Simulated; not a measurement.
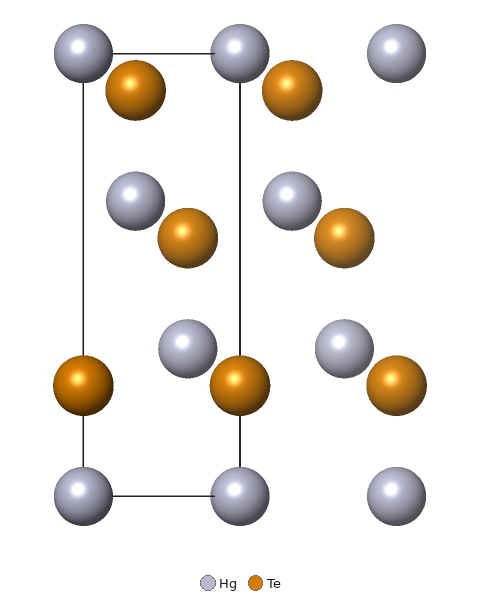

Projection along an edge of the hexagonal mesh, stacking direction [111] upwards. Every atom sits on one of the three columns of the mesh; call them A, B, C in the order in which they first turn up. The box is the hexagonal cell of the face-centred cubic lattice. The sequence starts with the first layer at or above the cell's origin.

HgTe: a calculation's input that goes back to an entry of the Crystallography Open Database (an earlier step may have relaxed or displaced it).

**Read off the stacking sequence over one period.**

Hg(A) – Te(A) – Hg(B) – Te(B) – Hg(C) – Te(C) (six layers in 11.17 Å).

**How are the Te layers alone stacked?**

Te layers alone: ABC, the cubic close-packed type.

**Which positions between or in the Te layers do the other atoms fill?**

Hg: three tetrahedral sites (per hexagonal cell).

**What short polytype symbol fits?**

Polytype symbol 3C, the symbol of a tetrahedral polytype (number of double layers in the repeat and lattice).

Heights of the layers:

```tsv
layer	atoms (column)	height (Å)	to next (Å)
1	Hg(A)	0.00	2.79
2	Te(A)	2.79	0.93
3	Hg(B)	3.72	2.79
4	Te(B)	6.51	0.93
5	Hg(C)	7.44	2.79
6	Te(C)	10.24	0.93
```

Time and hardware: the run behind this (2 atoms in its input) took 43 s on one thread (processor not recorded). The program was a development build.
